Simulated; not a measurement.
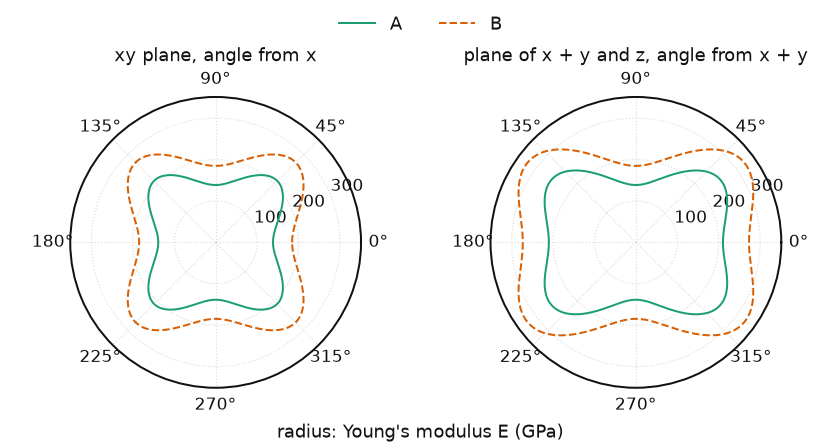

The figure compares two calculations of the directional Young's modulus. The first is for MgRh, space group Pm-3m (No. 221).

Starting cell:
```
CELL_PARAMETERS angstrom
2.91686 0.00000 0.00000
0.00000 2.91686 0.00000
0.00000 0.00000 2.91686
ATOMIC_POSITIONS crystal
Mg 0.00000 0.00000 0.00000
Rh 0.50000 0.50000 0.50000
```

Calculation: elastic stress-strain coefficients at zero temperature from small strains of the given cell, Voigt order xx yy zz yz xz xy, Cartesian axes of the cell vectors; plane waves with PAW datasets, Γ-centred k mesh. Level: LDA, no spin polarisation.

wave cutoff 420 eV; k mesh 14×14×14; occupations Fermi–Dirac; smearing width 0.15 eV; ions relaxed; strain amplitude 0.005.

In the second, the cell is expanded by 8.6 % in volume, to 13.47 Å³/atom.

> Which of A and B is the second calculation, and what did the change do?

A. The bulk modulus falls from 243.3 to 173.5 GPa (−29 %), the shear modulus falls from 98.5 to 76.6 GPa (−22 %), the least Young's modulus over all directions falls from 184.6 to 138.5 GPa (−25 %) and the largest falls from 325.0 to 254.0 GPa (−22 %). The shift of the bulk modulus amounts to a pressure derivative K′ = −d ln K/d ln V of 4.12.

For both, limits of the calculation: metal sensitive to the k mesh.

Cost: of two timed runs behind this (LDA elastic-constant; inputs of 2 atoms), the shorter took 61 s of wall time and the longer 72 s, on one thread of Arm Neoverse V1. Launch command: `dft run input.yaml --threads 1 --pin off --max-ram 3072MiB --backend cpu --events-out ev --progress --plain --runs-dir out`. The hosts were shared with other jobs. The program was a development build.
